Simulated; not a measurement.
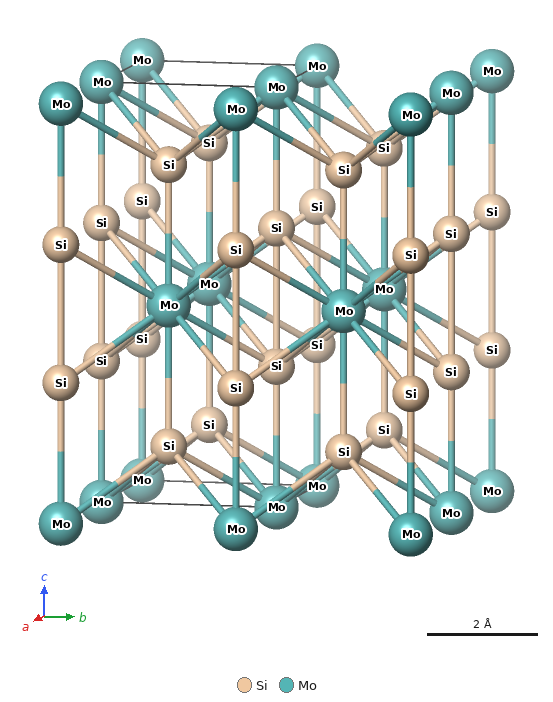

**Figure 1.** The input geometry (ball-and-stick view of the cell of the calculation, set on other vectors, repeated 2 × 2 × 1, seen slightly off an axis). An atom can appear more than once, as a periodic image.

## MoSi2: geometry relaxation

System: MoSi2 (Immm, 6 atoms in the cell).
Method: DFT r2SCAN, scalar-relativistic, plane waves, PAW, no spin polarisation.

The structure derives from an entry of the Crystallography Open Database. It belongs to a series of runs on one base structure; here: uniaxial strain along a, b, c and atoms relaxed: +3.0 %.

### Output
```
Engine: dft, x86_64-unknown-linux-gnu
Pseudopotentials: kind: paw
Pseudopotential: Si, paw, valence charge 4, recommended cutoff 500 eV (meta_gga), Si.paw
Pseudopotential: Mo, paw, valence charge 14, recommended cutoff 500 eV (meta_gga), Mo.paw
Functional definition: r2SCAN
  parameter k0 = 0.174
  parameter k1 = 0.065
  parameter a1 = 4.9479
  exchange = r2scan_x(k0 = k0, k1 = k1, a1 = a1)
  correlation = r2scan_c
Crystal: 6 atoms, lattice volume = 81.322 Å³
Basis set: ecut = 500 eV, 2075 PW (Γ), exchange–correlation on 100×96×240 points (64 copies of the dense FFT grid, shifted against one another)
Bands: 28, of which v1, the nominal top of the filled ones, is band 22 counted from 1 (21 counted from 0)
Symmetry: 16 space group operations
Space group: Immm (ITA 71), of the structure as read, at distance tolerance 4.3e-5 Å
k-points: 196 of 864
Non-local potential: Si, projectors of the file, l = 0: 2, l = 1: 2, l = 2: 2
Non-local potential: Mo, projectors of the file, l = 0: 3, l = 1: 2, l = 2: 2, l = 3: 1
PAW form: soft (Blöchl's): semilocal exchange-correlation on the pseudo side does not see the compensation charge
PAW frozen core: Si, regenerated for the run's functional (the file was generated under x = pbe(κ = 0.804, μ = 0.2195149727645171), c = pbe(β = 0.06672455060314922))
PAW frozen core: Mo, regenerated for the run's functional (the file was generated under x = pbe(κ = 0.804, μ = 0.2195149727645171), c = pbe(β = 0.06672455060314922))
PAW one-centre angular grid: Si, 302 points (default); XC on 160 Gauss nodes
PAW one-centre angular grid: Mo, 590 points (default); XC on 160 Gauss nodes
Initial density: superposition of atomic densities (neutral atoms: chi_scale 0, normalization atom), corrected by the library's trained network
Initial wavefunctions: pseudopotential atomic-orbital guess
Functional: x = r2scan, c = r2scan; τ floored in thin density (d = 2e-4 eV/Å³)
SCF iter   1: F=—  HF=-12494.133068 eV  |F-HF|=—  |Δ(HF+E_count)|=         —  Δρ=7.86e-3  dr2=3.55e-2  dr2_τ=6.85e-2  ethr=1.77e-3  ⟨swp⟩=6.2  Hψ=25244  notcnv=0
preconditioner: auto → Kerker (q_TF=auto, 2.463 Å⁻¹)  [metal: Δε(μ)=0.011 eV  Ē_g=7.588 eV  σ=0.100 eV  W_gap=0.06  n_scr=18 (ndim 8)  ℏωp=21.8 eV  f_vac=0.000  D(μ)=0.44/eV (n_scr^D=2)]
SCF iter   2: F=—  HF=-12494.206663 eV  |F-HF|=—  |Δ(HF+E_count)|=   7.36e-2  Δρ=4.96e-3  dr2=1.47e-2  dr2_τ=2.54e-4  ethr=8.08e-5  ⟨swp⟩=2.0  Hψ=10541  notcnv=0  defer=331
SCF iter   3: F=—  HF=-12494.205801 eV  |F-HF|=—  |Δ(HF+E_count)|=   8.63e-4  Δρ=6.54e-4  dr2=2.94e-4  dr2_τ=7.37e-5  ethr=3.33e-5  ⟨swp⟩=2.8  Hψ=10487  notcnv=0  defer=331
SCF iter   4: F=—  HF=-12494.205803 eV  |F-HF|=—  |Δ(HF+E_count)|=   2.07e-6  Δρ=2.10e-4  dr2=2.80e-5  dr2_τ=2.04e-6  ethr=6.68e-7  ⟨swp⟩=2.3  Hψ=7719  notcnv=0  defer=331
SCF iter   5: F=—  HF=-12494.205811 eV  |F-HF|=—  |Δ(HF+E_count)|=   8.32e-6  Δρ=5.18e-5  dr2=3.52e-6  dr2_τ=3.92e-7  ethr=6.36e-8  ⟨swp⟩=2.0  Hψ=7877  notcnv=0  defer=331
SCF iter   6: F=—  HF=-12494.205811 eV  |F-HF|=—  |Δ(HF+E_count)|=   2.89e-7  Δρ=2.39e-5  dr2=3.52e-7  dr2_τ=3.44e-8  ethr=7.99e-9  ⟨swp⟩=2.2  Hψ=7649  notcnv=0  defer=331
SCF iter   7: F=-12494.205812 eV  HF=-12494.205812 eV  |F-HF|=7.26e-8  |Δ(HF+E_count)|=   5.82e-7  Δρ=7.47e-6  dr2=3.22e-8  dr2_τ=8.99e-10  ethr=2.27e-10  ⟨swp⟩=9.3  Hψ=24414  notcnv=0
SCF 1 converged in 7 iterations: F = -12494.205812 eV  dr2 = 3.22e-8
  greatest PAW one-centre occupation: 0.996 electrons in one spin orbital (limit 2), on the Mo atom at site 5 (counted from 0), in its partial waves of l = 0
relax step   1: F+E_penalty+E_count = -12494.20581210 eV  Δ(F+E_penalty+E_count) = +0.000e0 eV  max|allowed force component| = 1.334e-3 eV/Å  Δτ_max = 0.0000 Å  P = -2.572 GPa  Ω = 81.322 Å³  fix = [a, alpha, beta, gamma]  reactions: a -10.332 GPa  (7 SCF iters, dr2 threshold 1.00e-7 eV, accepted)
Crystal: 6 atoms, lattice volume = 81.765 Å³
Basis set: ecut = 500 eV, 2091 PW (Γ), exchange–correlation on 100×96×240 points (64 copies of the dense FFT grid, shifted against one another)
Initial density: handed on by an earlier stage of this run
Initial wavefunctions: those handed on with the density
iter 1 solved again at ethr=1.04e-6 eV; its pass at ethr=3.10e-3 eV (dr2=4.58e-4 eV) is discarded
SCF iter   1: F=—  HF=-12494.205941 eV  |F-HF|=—  |Δ(HF+E_count)|=         —  Δρ=6.73e-4  dr2=5.01e-4  dr2_τ=1.65e-3  ethr=1.04e-6  ⟨swp⟩=3.1  Hψ=29448  notcnv=0
preconditioner: auto → Kerker (q_TF=auto, 2.461 Å⁻¹)  [metal: Δε(μ)=0.026 eV  Ē_g=7.538 eV  σ=0.100 eV  W_gap=0.14  n_scr=18 (ndim 8)  ℏωp=21.7 eV  f_vac=0.000  D(μ)=0.45/eV (n_scr^D=2)]
SCF iter   2: F=—  HF=-12494.207675 eV  |F-HF|=—  |Δ(HF+E_count)|=   1.73e-3  Δρ=3.86e-4  dr2=1.81e-4  dr2_τ=4.12e-6  ethr=1.04e-6  ⟨swp⟩=2.0  Hψ=9787  notcnv=0
SCF iter   3: F=—  HF=-12494.207642 eV  |F-HF|=—  |Δ(HF+E_count)|=   3.29e-5  Δρ=1.07e-4  dr2=1.44e-5  dr2_τ=1.95e-6  ethr=4.11e-7  ⟨swp⟩=2.0  Hψ=8075  notcnv=0
SCF iter   4: F=—  HF=-12494.207641 eV  |F-HF|=—  |Δ(HF+E_count)|=   1.44e-6  Δρ=4.34e-5  dr2=1.76e-6  dr2_τ=6.31e-7  ethr=3.26e-8  ⟨swp⟩=2.3  Hψ=8301  notcnv=0
SCF iter   5: F=-12494.207640 eV  HF=-12494.207641 eV  |F-HF|=1.08e-7  |Δ(HF+E_count)|=   5.47e-9  Δρ=2.06e-5  dr2=3.84e-7  dr2_τ=1.93e-8  ethr=1.36e-9  ⟨swp⟩=5.6  Hψ=23442  notcnv=0
SCF 2 converged in 5 iterations: F = -12494.207640 eV  dr2 = 3.84e-7
relax step   2: F+E_penalty+E_count = -12494.20764044 eV  Δ(F+E_penalty+E_count) = -1.828e-3 eV  max|allowed force component| = 8.589e-3 eV/Å  Δτ_max = 0.0005 Å  P = -3.819 GPa  Ω = 81.765 Å³  energy of the carried Pulay correction = -8.611e-5 eV  fix = [a, alpha, beta, gamma]  reactions: a -10.750 GPa  (5 SCF iters, dr2 threshold 6.00e-7 eV, accepted)
Crystal: 6 atoms, lattice volume = 81.670 Å³
Basis set: ecut = 500 eV, 2087 PW (Γ), exchange–correlation on 100×96×240 points (64 copies of the dense FFT grid, shifted against one another)
iter 1 solved again at ethr=3.93e-8 eV; its pass at ethr=3.10e-3 eV (dr2=1.73e-5 eV) is discarded
SCF iter   1: F=—  HF=-12494.207732 eV  |F-HF|=—  |Δ(HF+E_count)|=         —  Δρ=1.34e-4  dr2=1.79e-5  dr2_τ=7.16e-5  ethr=3.93e-8  ⟨swp⟩=3.1  Hψ=29157  notcnv=0
preconditioner: auto → Kerker (q_TF=auto, 2.461 Å⁻¹)  [metal: Δε(μ)=0.027 eV  Ē_g=7.549 eV  σ=0.100 eV  W_gap=0.15  n_scr=18 (ndim 8)  ℏωp=21.7 eV  f_vac=0.000  D(μ)=0.44/eV (n_scr^D=2)]
SCF iter   2: F=—  HF=-12494.207812 eV  |F-HF|=—  |Δ(HF+E_count)|=   7.99e-5  Δρ=7.96e-5  dr2=6.44e-6  dr2_τ=2.01e-7  ethr=3.93e-8  ⟨swp⟩=2.0  Hψ=9796  notcnv=0
SCF iter   3: F=-12494.207810 eV  HF=-12494.207811 eV  |F-HF|=2.64e-7  |Δ(HF+E_count)|=   8.84e-7  Δρ=1.94e-5  dr2=4.59e-7  dr2_τ=7.82e-8  ethr=1.36e-9  ⟨swp⟩=3.2  Hψ=23028  notcnv=0
SCF 3 converged in 3 iterations: F = -12494.207810 eV  dr2 = 4.59e-7
relax step   3: F+E_penalty+E_count = -12494.20781045 eV  Δ(F+E_penalty+E_count) = -1.700e-4 eV  max|allowed force component| = 2.286e-3 eV/Å  Δτ_max = 0.0001 Å  P = -3.556 GPa  Ω = 81.670 Å³  energy of the carried Pulay correction = -6.771e-5 eV  fix = [a, alpha, beta, gamma]  reactions: a -10.659 GPa  (3 SCF iters, dr2 threshold 6.00e-7 eV, accepted)
Initial wavefunctions: pseudopotential atomic-orbital guess (no wavefunctions were taken with the density)
iter 1 solved again at ethr=6.74e-8 eV; its pass at ethr=3.10e-3 eV (dr2=2.97e-5 eV) is discarded
SCF iter   1: F=—  HF=-12494.207873 eV  |F-HF|=—  |Δ(HF+E_count)|=         —  Δρ=4.37e-5  dr2=4.95e-7  dr2_τ=2.45e-7  ethr=6.74e-8  ⟨swp⟩=3.6  Hψ=40646  notcnv=0
preconditioner: auto → Kerker (q_TF=auto, 2.461 Å⁻¹)  [metal: Δε(μ)=0.027 eV  Ē_g=7.548 eV  σ=0.100 eV  W_gap=0.15  n_scr=18 (ndim 8)  ℏωp=21.7 eV  f_vac=0.000  D(μ)=0.44/eV (n_scr^D=2)]
SCF iter   2: F=—  HF=-12494.207877 eV  |F-HF|=—  |Δ(HF+E_count)|=   3.95e-6  Δρ=2.17e-5  dr2=8.76e-8  dr2_τ=6.55e-8  ethr=1.12e-9  ⟨swp⟩=2.1  Hψ=7789  notcnv=0
SCF iter   3: F=—  HF=-12494.207879 eV  |F-HF|=—  |Δ(HF+E_count)|=   1.37e-6  Δρ=5.66e-6  dr2=1.50e-8  dr2_τ=3.84e-9  ethr=1.99e-10  ⟨swp⟩=2.1  Hψ=8896  notcnv=0
SCF iter   4: F=—  HF=-12494.207879 eV  |F-HF|=—  |Δ(HF+E_count)|=   5.80e-8  Δρ=1.16e-6  dr2=2.38e-10  dr2_τ=1.69e-10  ethr=3.42e-11  ⟨swp⟩=2.1  Hψ=8064  notcnv=0
SCF iter   5: F=—  HF=-12494.207879 eV  |F-HF|=—  |Δ(HF+E_count)|=   4.11e-9  Δρ=1.18e-7  dr2=8.97e-12  dr2_τ=3.23e-13  ethr=1.00e-12  ⟨swp⟩=2.6  Hψ=9265  notcnv=0
SCF iter   6: F=-12494.207879 eV  HF=-12494.207879 eV  |F-HF|=3.64e-12  |Δ(HF+E_count)|=  1.27e-11  Δρ=2.77e-8  dr2=5.18e-13  dr2_τ=5.71e-14  ethr=1.00e-12  ⟨swp⟩=5.2  Hψ=22361  notcnv=0
SCF 4 converged in 6 iterations: F = -12494.207879 eV  dr2 = 5.18e-13
relax step   4: F+E_penalty+E_count = -12494.20787883 eV  Δ(F+E_penalty+E_count) = -6.838e-5 eV  max|allowed force component| = 2.272e-3 eV/Å  Δτ_max = 0.0000 Å  P = -3.555 GPa  Ω = 81.670 Å³  fix = [a, alpha, beta, gamma]  reactions: a -10.659 GPa  stress off target by 1.24e-2 GPa on what of the cell is left free  SCF on the basis re-selected at this cell (its energy is not comparable with the rows above)  (6 SCF iters)
```

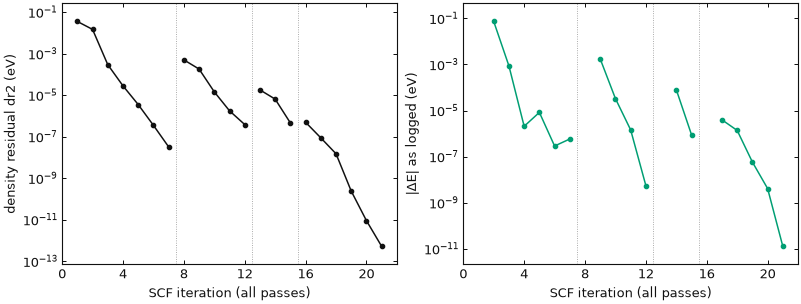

**Figure 2.** Convergence of the self-consistent field: density residual dr2 and size of the energy change against the SCF iteration. The dotted lines part the SCF passes of the relaxation: geometry steps, rejected trials and re-solves on a re-selected basis. The passes take 7, 5, 3 and 6 iterations.

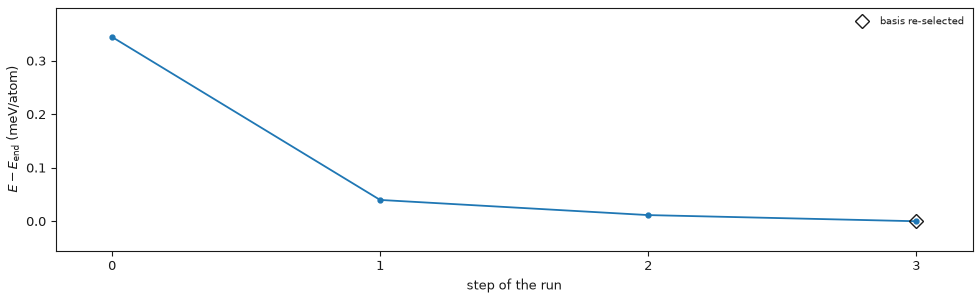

**Figure 3.** Progress of the relaxation, step by step (the first geometry is step 0 here and step 1 in the log). Over 2 geometry steps the energy falls by 0.3 meV per atom. Largest force component: 0.0013 eV/Å at the start, 0.0023 eV/Å at the end. The pressure goes from −2.57 to −3.55 GPa. The atoms keep their places relative to the cell (all moves are under 0.005 Å). Cell: a stays at 3.298 Å, b 3.178 → 3.179 Å (0.0 %), c 7.760 → 7.790 Å (+0.4 %). Volume +0.4 %. Among the contacts that change: Si1–Mo5 2.603 → 2.614 Å, Si1–Si4 2.554 → 2.563 Å. The space group stays Immm (No. 71). A last SCF at the same geometry on a re-selected plane-wave basis shifts the energy by next to nothing (0.0 meV per atom). (Atoms are counted from 1 in the order of the input.)

```
basis re-selected at this cell: Δ(F+E_penalty+E_count) = -6.838e-5 eV, ΔP = +0.001 GPa vs the last step (what re-selecting the basis moved, of the pressure what is left beyond the Pulay correction that the steps carried, after the strain that the cell walked since its last selection, with what the two solves' SCF thresholds leave and, on support functions, any second-order correction that the steps lacked; it is no measure of the basis error at this ecutwfc). This SCF's stress stands 1.24e-2 GPa from its target on what of the cell is left free (relax.cell.stress_tol is 1.50e-2 GPa) and its largest allowed force component is 2.27e-3 eV/Å (relax.f_tol is 8.00e-3 eV/Å): within both
SCF converged after 6 iterations
Free energy (F): -12494.207879 eV
Harris-Foulkes:  -12494.207879 eV  (|F-HF|=3.64e-12)
Internal energy: -12494.205658 eV  (E = F + TS)
E sigma→0 (E₀):  -12494.206768 eV
Entropy (-TS):   -0.002221 eV (-0.370 meV/atom)
Fermi energy:    15.628977 eV
--- Per-component energies (eV) ---
  E_band       = -134.308396
  E_kinetic    = 1058.162385
  E_local      = -2308.250959  (includes V_loc(G=0)·N_el)
  E_nonlocal   = 379.780021
  E_hartree    = 858.346984
  E_xc         = -570.839556
  E_vxc        = -724.624810  (∫ρ·V_xc dr)
  E_paw        = -8512.251694  (= ΣΔE_a)
  E_vpaw       = -299.120579  (= ΣTr[D̂ρ^β])
  E_aug_tail   = 0.000040  (compensation charges beyond the density's cutoff)
  E_vtau       = 43.051550  (kinetic-family band-sum trace: ∫τ·v_τ [+ j·A + Jᵃ·Aᵃ] dr)
  E_ewald      = -3398.404739
  E_core_change = -0.748139  (= ΣΔE_core)
  E_smearing   = -0.002221  (= −TS)
  E_closure    = -0.000000  (closes the sum)
  Σ components = -12494.207879   (vs F -12494.207879, Δ=0.00e0)
--- Forces (eV/Å), atoms counted from 1 ---
  atom   1  Si    -0.00000000     0.00000000     0.00227245
  atom   2  Si    -0.00000000    -0.00000000    -0.00227245
  atom   3  Si    -0.00000000     0.00000000     0.00227245
  atom   4  Si    -0.00000000    -0.00000000    -0.00227245
  atom   5  Mo     0.00000000    -0.00000000     0.00000000
  atom   6  Mo    -0.00000000     0.00000000     0.00000000
  max |Σ_I F_I| component: 6.94e-18 eV/Å
--- Stress (GPa, compression-positive) ---
      -10.658872      -0.000000       0.000000
       -0.000000       0.006466       0.000000
        0.000000       0.000000      -0.012415
  P = ⅓ Tr σ = -3.5549 GPa (-35.549 kbar)
--- Band table (eV; the first three rows and the last of 196) ---
  k-point 0: bands = ["-46.9823", "-46.9816", "-20.4130", "-20.3849", "-20.3802", "-20.3780", "-20.2763", "-20.2743", "1.6503", "3.7487", "5.0622", "9.0510", "12.1378", "12.3829", "12.5117", "12.6762", "13.2215", "13.4601", "14.5734", "14.8802", "15.3160", "15.4727", "15.9509", "16.1025", "18.6321", "18.8099", "19.5030", "19.5244"]
  k-point 1: bands = ["-46.9822", "-46.9816", "-20.4111", "-20.3868", "-20.3801", "-20.3781", "-20.2761", "-20.2745", "1.7303", "3.4075", "5.4796", "8.7271", "12.1694", "12.5768", "12.6335", "12.6818", "13.2854", "13.5212", "14.0655", "14.7554", "15.4676", "15.9607", "16.0920", "16.1135", "18.2668", "18.5023", "19.1845", "19.4627"]
  k-point 2: bands = ["-46.9821", "-46.9818", "-20.4060", "-20.3919", "-20.3797", "-20.3785", "-20.2758", "-20.2748", "1.9666", "2.8484", "6.2653", "7.9961", "12.2581", "12.5250", "12.7709", "13.2574", "13.4759", "13.5258", "13.6454", "14.2191", "15.9877", "16.0635", "16.2404", "16.8856", "17.7745", "17.8316", "18.4858", "18.5745"]
  k-point 195: bands = ["-46.9467", "-46.9467", "-20.5438", "-20.5438", "-20.5290", "-20.5290", "-20.3388", "-20.3388", "6.1542", "6.1542", "9.1266", "9.1266", "9.1693", "9.1693", "9.2488", "9.2488", "12.8601", "12.8601", "13.3779", "13.3779", "13.5948", "13.5948", "16.2187", "16.2187", "18.0816", "18.0816", "19.9451", "19.9451"]
--- Relaxed structure (3 steps of the walk, 3 accepted, 1 SCFs on fresh bases) ---
  F+E_penalty+E_count = -12494.20787883 eV   max|allowed force component| = 2.272e-3 eV/Å   (the final SCF, on the basis selected at the relaxed cell)
  cell:  # Å, volume = 81.6702 Å³
    - [3.2978019251, 1.458157246557696e-127, 0.0]
    - [1.405068997276189e-127, 3.1792201326826866, 0.0]
    - [0.0, 0.0, 7.789662758630488]
  atoms:
    - { symbol: Si, position: [-3.0416881774100744e-37, 1.1837300337894585e-37, 0.33551910830587084] }
    - { symbol: Si, position: [0.5, 0.49999999999999994, 0.16448089169412924] }
    - { symbol: Si, position: [0.5, 0.49999999999999994, 0.8355191083058707] }
    - { symbol: Si, position: [-3.0416881774100744e-37, 1.1837300337894585e-37, 0.6644808916941293] }
    - { symbol: Mo, position: [3.802110221762593e-37, 1.1837300337894585e-37, 0.0] }
    - { symbol: Mo, position: [0.5, 0.49999999999999994, 0.5] }
```

### Trajectory as extended XYZ (Å, eV, eV/Å), 4 frames, from step=1 to step=4
```
6
Lattice="3.2978 0.0000 0.0000 0.0000 3.1777 0.0000 0.0000 0.0000 7.7600" Properties=species:S:1:pos:R:3:forces:R:3 step=1 energy=-12494.20581 pressure_GPa=-2.57
Si    0.0000    0.0000    2.6031    0.0000   0.0000  -0.0013
Si    1.6489    1.5889    1.2769    0.0000   0.0000   0.0013
Si    1.6489    1.5889    6.4831    0.0000   0.0000  -0.0013
Si    0.0000    0.0000    5.1570    0.0000   0.0000   0.0013
Mo    0.0000    0.0000    0.0000    0.0000   0.0000   0.0000
Mo    1.6489    1.5889    3.8800    0.0000   0.0000   0.0000
6
Lattice="3.2978 0.0000 0.0000 0.0000 3.1798 0.0000 0.0000 0.0000 7.7973" Properties=species:S:1:pos:R:3:forces:R:3 step=2 energy=-12494.20764 pressure_GPa=-3.82
Si    0.0000    0.0000    2.6160    0.0000   0.0000   0.0086
Si    1.6489    1.5899    1.2826    0.0000   0.0000  -0.0086
Si    1.6489    1.5899    6.5147    0.0000   0.0000   0.0086
Si    0.0000    0.0000    5.1813    0.0000   0.0000  -0.0086
Mo    0.0000    0.0000    0.0000    0.0000   0.0000   0.0000
Mo    1.6489    1.5899    3.8987    0.0000   0.0000   0.0000
6
Lattice="3.2978 0.0000 0.0000 0.0000 3.1792 0.0000 0.0000 0.0000 7.7897" Properties=species:S:1:pos:R:3:forces:R:3 step=3 energy=-12494.20781 pressure_GPa=-3.56
Si    0.0000    0.0000    2.6136    0.0000   0.0000   0.0023
Si    1.6489    1.5896    1.2813    0.0000   0.0000  -0.0023
Si    1.6489    1.5896    6.5084    0.0000   0.0000   0.0023
Si    0.0000    0.0000    5.1761    0.0000   0.0000  -0.0023
Mo    0.0000    0.0000    0.0000    0.0000   0.0000   0.0000
Mo    1.6489    1.5896    3.8948    0.0000   0.0000   0.0000
6
Lattice="3.2978 0.0000 0.0000 0.0000 3.1792 0.0000 0.0000 0.0000 7.7897" Properties=species:S:1:pos:R:3:forces:R:3 step=4 energy=-12494.20788 pressure_GPa=-3.55
Si    0.0000    0.0000    2.6136    0.0000   0.0000   0.0023
Si    1.6489    1.5896    1.2813    0.0000   0.0000  -0.0023
Si    1.6489    1.5896    6.5084    0.0000   0.0000   0.0023
Si    0.0000    0.0000    5.1761    0.0000   0.0000  -0.0023
Mo    0.0000    0.0000    0.0000    0.0000   0.0000   0.0000
Mo    1.6489    1.5896    3.8948    0.0000   0.0000   0.0000
```

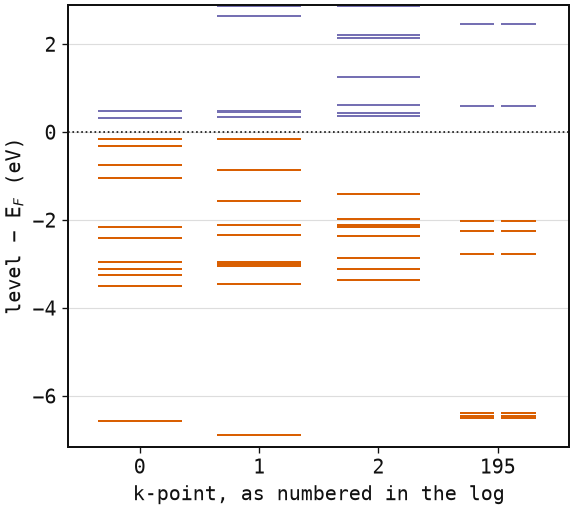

**Figure 4.** Kohn–Sham levels near the Fermi level (dotted) at the few k-points that the log prints; levels within 0.02 eV of each other stand side by side. The system is metallic on the full mesh.

The run was set up as follows.

### The input
```yaml
crystal:
  lattice:
    - [3.2978019251, 0.0, 0.0]
    - [0.0, 3.177736321, 0.0]
    - [0.0, 0.0, 7.7600278778]
  atoms:
    - { symbol: Si, position: [0.0, 0.0, 0.3354453329] }
    - { symbol: Si, position: [0.5, 0.5, 0.1645546671] }
    - { symbol: Si, position: [0.5, 0.5, 0.8354453329] }
    - { symbol: Si, position: [0.0, 0.0, 0.6645546671] }
    - { symbol: Mo, position: [0.0, 0.0, 0.0] }
    - { symbol: Mo, position: [0.5, 0.5, 0.5] }
basis:
  ecutwfc: 500
kpoints:
  mp_grid: { grid: [12, 12, 6] }
hamiltonian:
  xc: r2scan
scf:
  occupations: { method: gaussian, width: 0.1 }
output:
  forces: true
  stress: true
  eigenvalues: true
relax:
  adjacent_minimum: "off"
  f_tol: 0.008
  max_steps: 40
  cell: { stress_tol: 0.015, fix: [a, angles] }
```

Run as:
```bash
dft run input.yaml --threads 1 --pin off --max-ram 2560MiB --backend cpu --events-out ev --progress --plain --runs-dir out
```

### Summary

| quantity | value |
| --- | --- |
| outcome | converged |
| space group (tolerance 0.01 Å) | Immm (71) |
| electrons treated | 44 |
| free energy | −12494.2079 eV |
| Fermi energy | 15.629 eV |
| gap on the k-point mesh | none (metallic) |
| pressure | −3.55 GPa |
| final volume | 81.67 Å³ |
| largest force (length of the vector) at the end | 0.002 eV/Å |
| final cell | a = 3.298 Å, b = 3.179 Å, c = 7.790 Å, α = 90.00°, β = 90.00°, γ = 90.00° |
| hardware | 1 thread of Intel Xeon @ 2.50GHz (Skylake/Cascade Lake), 32 GiB of memory available, shared host |
| wall time | 3.5 min |
| peak memory | 0.89 GiB |
